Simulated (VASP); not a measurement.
ErB2 (space group P6/mmm, No. 191). Coordinates: an entry of the Crystallography Open Database, as set up for an electronic-structure calculation.

```
Er B
1.0
     3.28000    0.00000    0.00000
    -1.64000    2.84056    0.00000
     0.00000    0.00000    3.79000
Er B
1 2
Direct
  0.00000 0.00000 0.00000
  0.66667 0.33333 0.50000
  0.33333 0.66667 0.50000
```

Bonds are taken as B–B below 2.1 Å; Er is left out of the net, as the electropositive filling of the structure; no other contact counts. Atoms with one bond or none are removed and atoms with two bonds are replaced by edges, until no such atom is left.

What net does this leave?

The result is a uninodal 3-connected, two-periodic (layers) net: B is a 3-connected node. It is the hcb net, known from graphene. The layers lie parallel to (001).

```
node  links  point symbol       coordination sequence
   B      3            6³  3 6 9 12 15 18 21 24 27 30
```

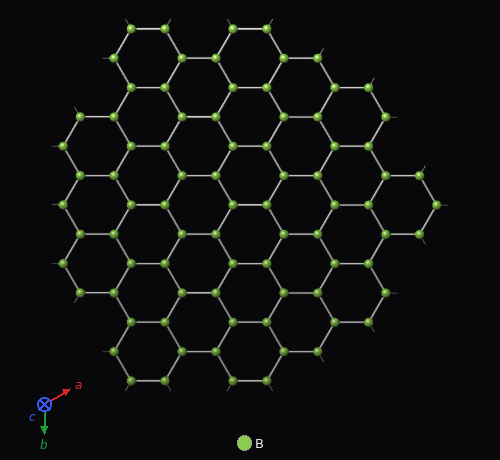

Nodes are coloured by element. One layer is drawn. Short stubs are edges that leave the cut-out.

The PBE single point behind this (3 atoms in its input) needed 2.7 min of wall time on one MPI rank of AMD EPYC 9R45 (Zen 5). The command was `mpirun -np 1 vasp_std > vasp.out`. The host was shared, so the time is rough.
